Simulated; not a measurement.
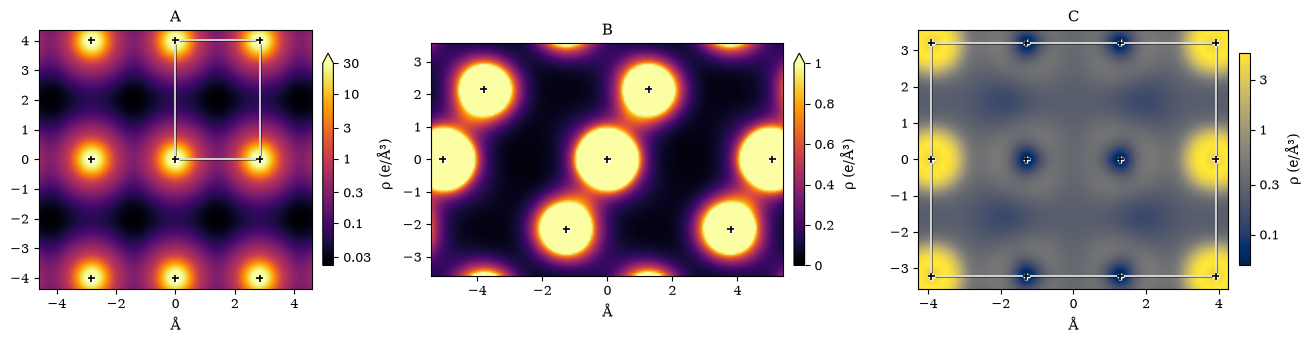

The valence electron density of 3 systems, each on a plane through atoms (crosses mark nuclei in the plane).

Computed with Kohn-Sham DFT of a periodic cell, PBE, built-in PAW.

System 1: Si₂W, the (110) plane of the conventional cell. Space group Fmmm; computed pressure about 3 GPa in this cell.

```yaml
crystal:
  lattice:
    - [3.19773, -3.19773, 0.00000]
    - [3.22987, 3.22987, 0.00000]
    - [0.00000, 0.00000, 7.82990]
  atoms:
    - { symbol: W, position: [0.00000, 0.00000, 0.00000] }
    - { symbol: W, position: [0.50000, 0.00000, 0.50000] }
    - { symbol: W, position: [0.50000, 0.50000, 0.00000] }
    - { symbol: W, position: [0.00000, 0.50000, 0.50000] }
    - { symbol: Si, position: [0.50000, 0.00000, 0.16530] }
    - { symbol: Si, position: [0.00000, 0.00000, 0.66530] }
    - { symbol: Si, position: [0.00000, 0.50000, 0.16530] }
    - { symbol: Si, position: [0.50000, 0.50000, 0.66530] }
    - { symbol: Si, position: [0.00000, 0.00000, 0.33470] }
    - { symbol: Si, position: [0.50000, 0.00000, 0.83470] }
    - { symbol: Si, position: [0.50000, 0.50000, 0.33470] }
    - { symbol: Si, position: [0.00000, 0.50000, 0.83470] }
```

System 2: Se, the (110) plane of the conventional cell. Space group Pm-3m; a cell that goes back to a database of computed crystals (as listed there, or changed since), not necessarily the ambient phase.

System 3: PtSe₂, the (110) plane of the conventional cell. Space group P-3m1; not relaxed (largest force 0.6 eV/Å); computed pressure about 7 GPa in this cell.

```yaml
crystal:
  lattice:
    - [3.72400, 0.00000, 0.00000]
    - [-1.86200, 3.22508, 0.00000]
    - [0.00000, 0.00000, 5.06200]
  atoms:
    - { symbol: Pt, position: [0.00000, 0.00000, 0.00000] }
    - { symbol: Se, position: [0.66667, 0.33333, 0.75000] }
    - { symbol: Se, position: [0.33333, 0.66667, 0.25000] }
```

Which map belongs to which system?

Answer. Panel A is system 2, Se: the plane holds Se. Se–Se (2.84 Å): ρ is about 0.3 e/Å³ halfway. Panel B is system 3, PtSe₂: the plane holds Pt and Se. Pt–Se (2.49 Å): the density is about 0.6 e/Å³ at the midpoint. Panel C is system 1, Si₂W: the plane holds W and Si. Si–W (2.62 Å): ρ is about 0.42 e/Å³ halfway.

Wall time of the runs: PBE cell relaxation, 2.5 s; PBE single point (2 runs, 3 atoms), 2.2 to 4.5 s each. They ran on 2 threads of Arm Neoverse V1. Launch command: `dft run input.yaml --threads 2 --pin off --max-ram 5632MiB --backend cpu --events-out ev --progress --plain --runs-dir out`. This isn't a like-for-like benchmark. The hosts were shared, and the program was a development build.
